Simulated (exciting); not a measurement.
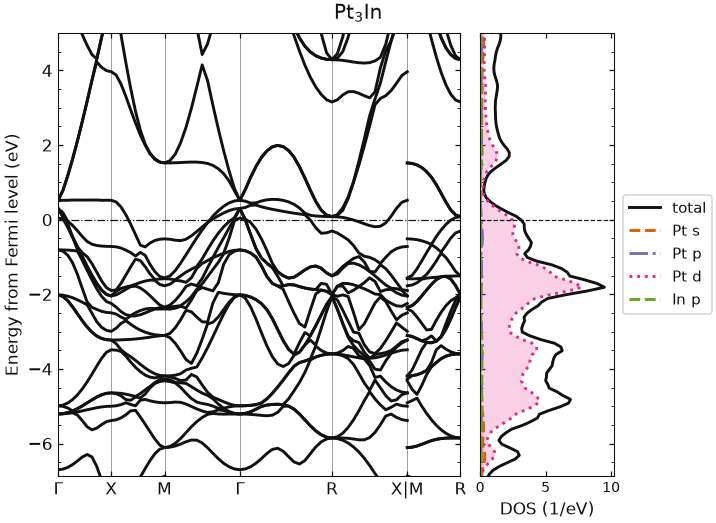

Band structure and density of states. Energies are counted from the Fermi level. The partial curves are projected inside the muffin-tin spheres; the rest of the total lies in parts that aren't drawn and between the spheres.

What lattice type does the k path imply?

Answer. A simple cubic lattice: the path Γ–X–M–Γ–R–X|M–R runs through the special points of its Brillouin zone.

The exciting input:

```xml
<input>
  <title>InPt3</title>
  <structure speciespath="./" tshift="false">
    <crystal scale="1.88972612463">
      <basevect>3.988000000000 0.000000000000 0.000000000000</basevect>
      <basevect>0.000000000000 3.988000000000 0.000000000000</basevect>
      <basevect>0.000000000000 0.000000000000 3.988000000000</basevect>
    </crystal>
    <species speciesfile="Pt.xml" rmt="2.3">
      <atom coord="0.500000000000 0.000000000000 0.500000000000"/>
      <atom coord="0.000000000000 0.500000000000 0.500000000000"/>
      <atom coord="0.500000000000 0.500000000000 0.000000000000"/>
    </species>
    <species speciesfile="In.xml" rmt="2.3">
      <atom coord="0.000000000000 0.000000000000 0.000000000000"/>
    </species>
  </structure>
  <groundstate do="fromscratch" ngridk="7 7 7" rgkmax="8" gmaxvr="14" lmaxapw="10" lmaxmat="10" lmaxvr="8" xctype="LDA_PZ" stype="Methfessel-Paxton 2" swidth="0.00183747" nempty="26" ValenceRelativity="iora*" epsengy="1e-05" epspot="1e-05" maxscl="60" outputlevel="normal"/>
  <properties>
    <bandstructure>
      <plot1d>
        <path steps="80">
          <point coord="0 0 0" label="G"/>
          <point coord="0 0.5 0" label="X"/>
          <point coord="0.5 0.5 0" label="M"/>
          <point coord="0 0 0" label="G"/>
          <point coord="0.5 0.5 0.5" label="R"/>
          <point coord="0 0.5 0" label="X" breakafter="true"/>
          <point coord="0.5 0.5 0" label="M"/>
          <point coord="0.5 0.5 0.5" label="R"/>
        </path>
      </plot1d>
    </bandstructure>
    <dos nwdos="300" winddos="-0.6 0.5" inttype="tetra" ngrdos="100" nsmdos="2" lmirep="true"/>
  </properties>
</input>
```

System: Pt3In, space group Pm-3m (No. 221), 4 atoms in the cell.

Method: LDA, all-electron LAPW+lo, shipped species files, valence relativity iora*, no spin polarisation, no spin-orbit coupling, 7×7×7 k mesh, Methfessel-Paxton smearing of 0.05 eV (exciting sodium).

Is there a gap at the Fermi level?

Answer. A metal: bands cross the Fermi level along this path.

What is the density of states at the Fermi level?

Answer. The density of states is about 3.1 per eV and cell at the Fermi level (mean within 0.1 eV) and changes fast nearby: within 0.3 eV it runs from 1.6 to 3.4 per eV and cell.

On which lines of the path do bands cross the Fermi level?

Answer. Bands cross the Fermi level on every line of the path.

What carries the states at the Fermi level?

Answer. By projected weight, the states within 0.3 eV of the Fermi level are Pt d almost alone (inside the spheres).

Spin-orbit coupling is left out, which matters for Pt and In. Bands are joined in order of energy, so crossings between the computed points show as kinks or gaps.

Timing: the LDA-PZ band structure behind this (4 atoms in its input) took 3 min (wall time) on one thread of AMD EPYC 7R43 (Zen 3). Command: `OMP_NUM_THREADS=1 exciting_smp`. The host was shared with other jobs, which can slow a run.
